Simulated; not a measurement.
Consider Mo (slab).

```cif
data_structure
_symmetry_space_group_name_H-M 'P 1'
_symmetry_Int_Tables_number 1
_cell_length_a 8.1325
_cell_length_b 8.1325
_cell_length_c 20.4268
_cell_angle_alpha 90.000
_cell_angle_beta 90.000
_cell_angle_gamma 109.471
_cell_volume 1273.73
loop_
_atom_site_label
_atom_site_type_symbol
_atom_site_fract_x
_atom_site_fract_y
_atom_site_fract_z
_atom_site_occupancy
Mo1 Mo 0.16667 0.16667 0.39164 1
Mo2 Mo 0.16667 0.50000 0.39164 1
Mo3 Mo 0.16667 0.83333 0.39164 1
Mo4 Mo 0.50000 0.16667 0.39164 1
Mo5 Mo 0.50000 0.50000 0.39164 1
Mo6 Mo 0.50000 0.83333 0.39164 1
Mo7 Mo 0.83333 0.16667 0.39164 1
Mo8 Mo 0.83333 0.50000 0.39164 1
Mo9 Mo 0.83333 0.83333 0.39164 1
Mo10 Mo 0.33333 0.33333 0.49684 1
Mo11 Mo 0.33333 0.66667 0.49684 1
Mo12 Mo 0.33333 0.00000 0.49684 1
Mo13 Mo 0.66667 0.33333 0.49684 1
Mo14 Mo 0.66667 0.66667 0.49684 1
Mo15 Mo 0.66667 0.00000 0.49684 1
Mo16 Mo 0.00000 0.33333 0.49684 1
Mo17 Mo 0.00000 0.66667 0.49684 1
Mo18 Mo 0.00000 0.00000 0.49684 1
Mo19 Mo 0.50000 0.50000 0.60203 1
Mo20 Mo 0.50000 0.83333 0.60203 1
Mo21 Mo 0.50000 0.16667 0.60203 1
Mo22 Mo 0.83333 0.50000 0.60203 1
Mo23 Mo 0.83333 0.83333 0.60203 1
Mo24 Mo 0.83333 0.16667 0.60203 1
Mo25 Mo 0.16667 0.50000 0.60203 1
Mo26 Mo 0.16667 0.83333 0.60203 1
Mo27 Mo 0.16667 0.16667 0.60203 1
```

Computed without spin polarisation.

Level of theory: DFT PBE+D3(BJ), scalar-relativistic, plane waves, PAW.

> Predict the valence pseudo-density and electron localisation function between the atoms.

Mo–Mo (2.66 Å): ρ is about 0.43 e/Å³ halfway; the ELF is about 0.30 at the midpoint.

> Metal or insulator at this level of theory?

It has no gap at the Fermi level at this level of theory.

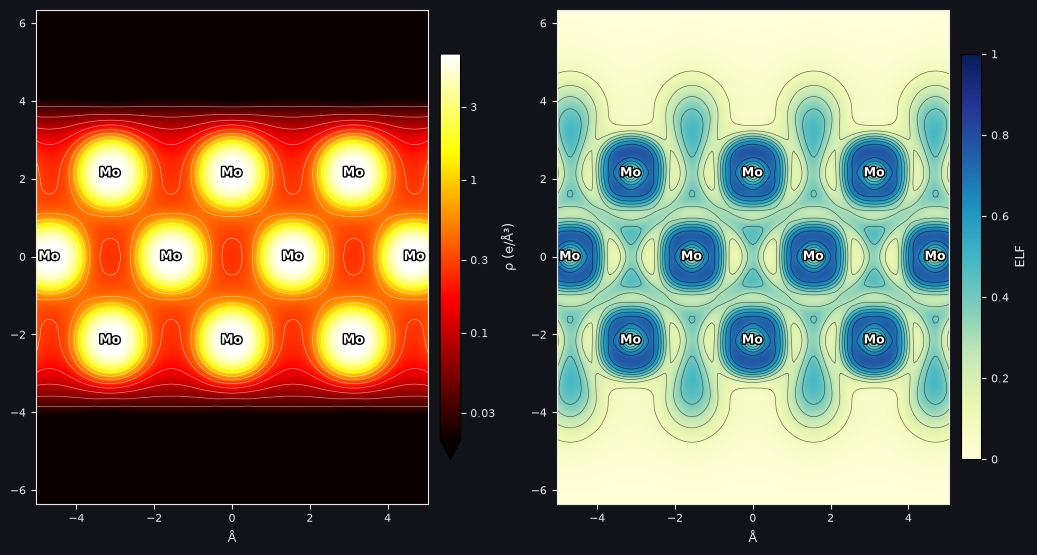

Computed valence pseudo-density and electron localisation function on the (11̄0) plane of the calculation cell, a cut from vacuum to vacuum, in this order. 

Core electrons are frozen (PAW), and the valence fields are smoothed inside the atomic spheres.

Timing: a run of the PBE+D3(BJ) relaxation behind this (27 atoms in its input) took 68 s of wall time on 8 threads of Intel Xeon Platinum 8488C (Sapphire Rapids), with a peak memory of 4.7 GiB. The command was `dft run input.yaml --threads 8 --pin off --max-ram 20480MiB --backend cpu --events-out ev --progress --plain --runs-dir out`. The host was shared with other jobs. The program was a development build.
